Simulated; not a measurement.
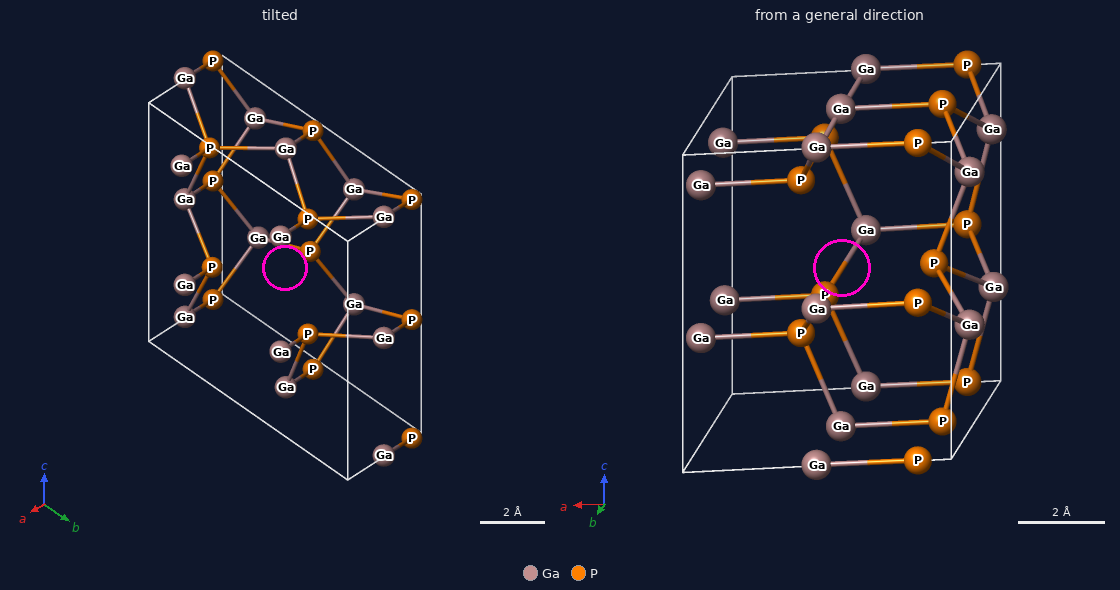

Drawn in the ball-and-stick manner and seen slightly off an axis and from a general direction. The lines enclose the supercell; boundary atoms appear with their images. The host is GaP, in a cell of 16 sites, and the cell carries a charge of -1. A ring marks the defect's site.

Identify the point defect.

Answer. A gallium vacancy. Around the empty site lie four P at about 2.2 to 2.3 Å.

Calculation details: DFT PBE, scalar-relativistic, plane waves, PAW; a cutoff energy of 420 eV, k-grid 2×2×2, Gaussian smearing of 0.01 eV, collinear spins.

Does the defect leave unpaired spin?

Answer. No net moment in this solution.

The atoms were relaxed in the host's cell with the program, DFT PBE, scalar-relativistic, plane waves, PAW.

Run time: the PBE relaxation behind this (15 atoms in its input) took 9.9 s of wall time on 4 threads of Arm Neoverse V2, with a peak memory of 0.91 GiB. The machine was shared, and the program was a development build.
